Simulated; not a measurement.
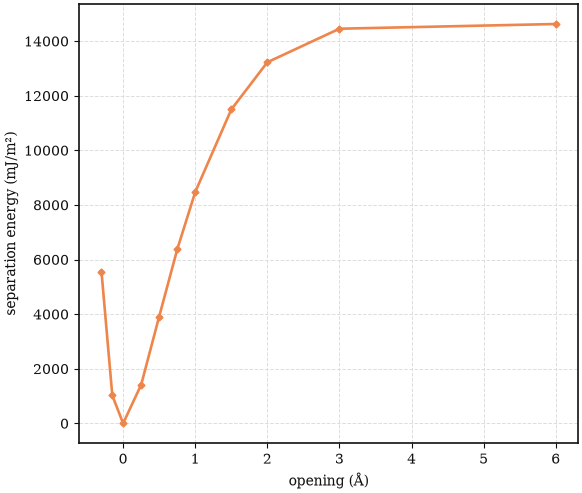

Plotted: separation energy against opening for C, space group R-3m (No. 166).

Structure:
```
CELL_PARAMETERS angstrom
-2.51949 0.00000 0.00000
-1.25975 -2.18194 0.00000
1.25975 0.72731 10.36682
ATOMIC_POSITIONS crystal
C 0.02483 0.02483 0.47503
C 0.97517 0.97517 0.32607
C 0.10868 0.10868 0.72660
C 0.89132 0.89132 0.07450
C 0.15837 0.15837 0.87565
C 0.84163 0.84163 0.92545
C 0.37486 0.37486 0.52513
C 0.62514 0.62514 0.27597
C 0.42532 0.42532 0.67651
C 0.57468 0.57468 0.12459
```

How it was computed, with an electronic-structure code: rigid opening of a crystal across a plane by lengthening cell vector c along the normal, one cut a cell, unrelaxed, by plane-wave density functional theory with PAW datasets, free energies less that of the undisturbed cell; scalar-relativistic. Level: PBE, no spin polarisation.

wave cutoff 420 eV; k mesh 10×10×3; occupations Gaussian; smearing width 0.05 eV; k shift (0, 0, 0) (mesh steps); start relaxed; height of the cut 0 (fraction of cell vector c).

> What work of separation does the curve reach?

The energy levels off at about 14600 mJ/m², the work of separating the two rigid halves, or 7310 mJ/m² for each new face on average.

> Is the starting structure at a minimum along this coordinate?

Yes: the energy rises on both sides of the starting structure, which is therefore a minimum along this path.

Keep in mind: gap closes along the scan on a mesh chosen for the insulator; odd k mesh can miss points on the zone edge.

The computed values:

```
opening (Å)  separation energy (mJ/m²)
      -0.30                     5550.9
      -0.15                     1023.4
       0.00                        0.0
       0.25                     1411.4
       0.50                     3913.0
       0.75                     6368.2
       1.00                     8472.4
       1.50                    11496.0
       2.00                    13225.6
       3.00                    14454.7
       6.00                    14626.9
```

Cost: 11 of the runs behind this (PBE single point; inputs of 10 atoms) needed 3.5 to 17 s of wall time each (median 7.1 s), on 2 threads of Arm Neoverse V1. Launch command: `dft run input.yaml --threads 2 --pin off --max-ram 5120MiB --backend cpu --events-out ev --progress --plain --runs-dir out`. The hosts were shared, so the times are rough. The program was a development build.
